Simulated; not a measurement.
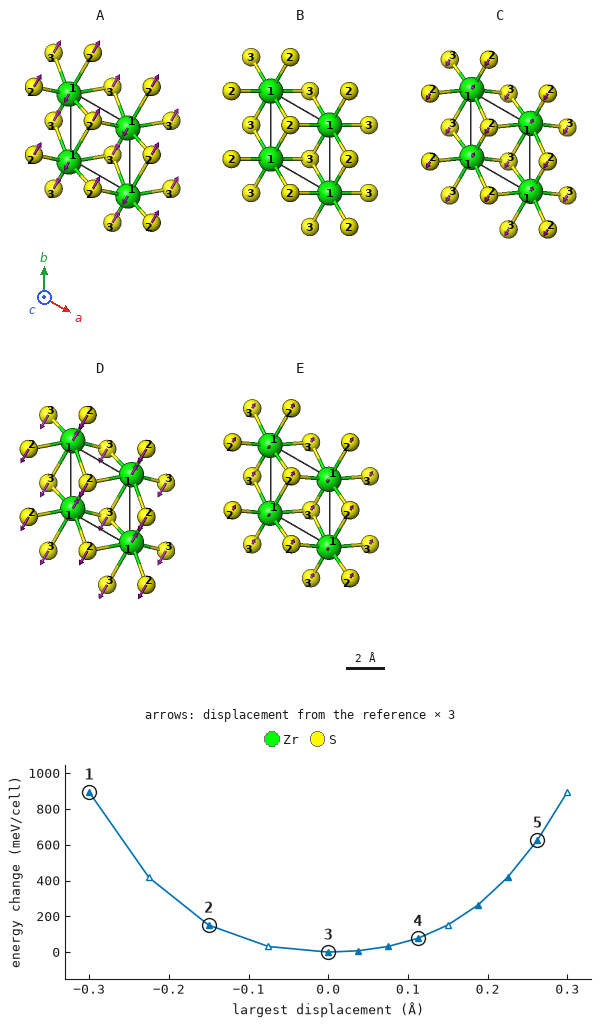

A scan of crystalline ZrS2 (P-3m1): a normal mode at the zone centre (one arbitrary combination within a set of 2 degenerate modes) is frozen in with the cell fixed, the amplitude being the largest displacement of an atom. The frames are shuffled; the numbered points of the plot belong to them. Hollow markers are points alike by symmetry, not computed again. The picture is a ball-and-stick view of the cell of the calculation, seen along the c axis. Purple arrows: displacements from the reference.

Method: DFT PBE+D3(BJ), scalar-relativistic, plane waves, PAW. (plane-wave cutoff 420 eV; k-point mesh 12 × 12 × 6; occupations gaussian; smearing width 0.05 eV; no spin polarisation). Energies (free energies at the smearing named) are counted from the cell as listed in its source, which wasn't relaxed.

Match the frames to the points.

Point 1 is frame D (the amplitude −0.30 Å, 895 meV/cell); 2 is frame C (the amplitude −0.15 Å, 151 meV/cell); 3 is frame B (the amplitude 0.00 Å, 0 meV/cell); 4 is frame E (the amplitude 0.1125 Å, 77 meV/cell); 5 is frame A (the amplitude 0.2625 Å, 626 meV/cell). The harmonic wavenumber of the mode is 161 cm⁻¹, a stable vibration. The lowest computed point lies at the amplitude 0.00 Å (0 meV/cell). The end points stand at 895 meV/cell (−0.30 Å) and 895 meV/cell (0.30 Å). The well is symmetric. At the highest point the shortest interatomic distance is 2.15 Å, against 2.55 Å in the reference.

Wall times, where recorded: PBE+D3(BJ) single point (9 runs, 3 atoms), 4.7 to 10 s each on 1 to 2 threads; PBE+D3(BJ) phonon run, 18 s on 2 threads. They ran on AMD EPYC (Zen 3) or Intel Xeon 6975P-C (Granite Rapids). Launch command of the longest: `dft run input.yaml --threads 2 --pin off --max-ram 5120MiB --backend cpu --events-out ev --progress --plain --runs-dir out`. This isn't a like-for-like benchmark. The hosts were shared, and the program was a development build.
